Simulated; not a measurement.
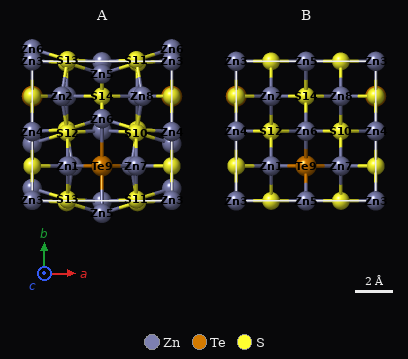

Two geometries of a defect cell of composition Zn₈TeS₆, drawn at one scale. One is the start of a relaxation, the other its converged end. Style: ball-and-stick. Shown: the conventional cell (2 times the calculation's cell) (origin shifted), along the c axis. Lengths and directions refer to the drawn axes.

Level of theory: DFT PBE, scalar-relativistic, plane waves, PAW. (plane-wave cutoff 420 eV; k-point mesh 2 × 2 × 2; occupations gaussian; smearing width 0.02 eV; no spin polarisation; atoms relaxed in a fixed cell; force threshold 0.02 eV/Å; at most 60 steps)

### Which one is relaxed?

Structure A is the relaxed one. Case: Te on a S site beside a S vacancy, charge +0, atoms relaxed. The largest moves, 0.69 Å, are those of Zn atoms. By element the largest moves are Zn 0.69 Å, Te 0.41 Å, S 0.09 Å. The cell stays as it was. Among the contacts that change: Te–Zn 2.357 → 2.763 Å, Te–Zn 2.357 → 2.536 Å, S–Zn 2.357 → 2.496 Å, S–Zn 2.357 → 2.277 Å. Among the angles between lasting bonds that change: Zn–Te–Zn 109.5° → 141.9°, Te–Zn–S 109.5° → 87.5°, Zn–S–Zn 109.5° → 88.6°. After 8 geometry steps the energy has fallen by 1.652 eV per cell of the calculation. The largest force component goes from 1.6 to 0.0041 eV/Å.

Limits of the set-up: the periodic images lie only 7.7 Å apart, so the values are limited by the cell's size.

Timing: a run of the PBE relaxation behind this (15 atoms in its input) needed 18 s of wall time on 4 threads of Intel Xeon Platinum 8488C (Sapphire Rapids), with a peak memory of 1.1 GiB. The command was `dft run input.yaml --threads 4 --pin off --max-ram 8192MiB --backend cpu --events-out ev --progress --plain --runs-dir out`. The host was shared with other jobs. The program was a development build.
